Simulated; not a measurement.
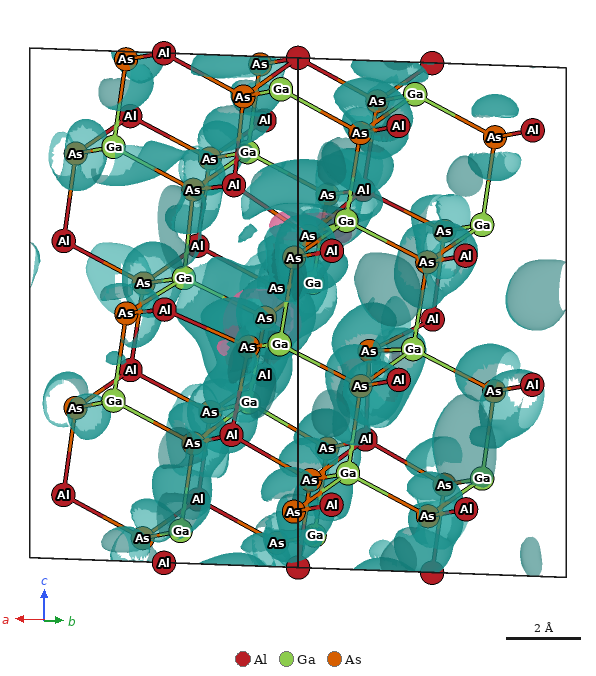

An aluminium vacancy in AlGaAs2 (64-site supercell, charge −2 at the neutral defect's positions). Change of density from the neutral defect, for each electron added, positive where density is gained: teal surfaces at +0.0015 and pink ones at −0.0015 1/Å³, in the supercell (defect at the centre) seen along [110] (the regions close to the nuclei are left out). Cores are masked to 0.8 Å (Al), 0.8 Å (Ga) and 0.8 Å (As).

Host space group R3m; k mesh 2×1×1, Gaussian smearing of 0.05 eV; spin-polarised; the charge is compensated by a uniform background, with no correction for the cell's size. The host cell comes from a database of computed structures, not from a measurement. Periodic copies of the defect are only 8.0 Å apart, so its states may overlap. The defect started at one place with small seeded moments; other sites and spin states weren't tried.

Level of theory: DFT PBE, scalar-relativistic, plane waves, PAW.

The plotted fields are those of the smooth pseudo-waves, so they aren't physical inside the PAW spheres.

Q: Where does the charge come from or go?

A: The map is the change of the whole density, so it holds the host's screening as well as the carrier: under 10 % of it stands above the even share that like atoms far from the site hold, and about 15 % lies on the four atoms within 2.3 Å of the site, out of 63.
- Shares are sums over atomic cells sized by the Bader volumes.
- Neither charge state keeps a moment in this calculation.
- The neutral cell has no gap at its Fermi level: its highest electrons sit in a partly filled band, so moments needn't be whole; PBE's narrow gaps, its spreading of carriers and the small cell can add to this.

Run times: 4 timed runs behind this (inputs of 63 to 64 atoms) took 35 s to 7.8 min of wall time each, on 8 threads of Arm Neoverse N1. Launch command: `dft run input.yaml --threads 8 --pin off --max-ram 16384MiB --backend cpu --events-out ev --progress --plain --runs-dir out`. The machines were shared, and the program was a development build.
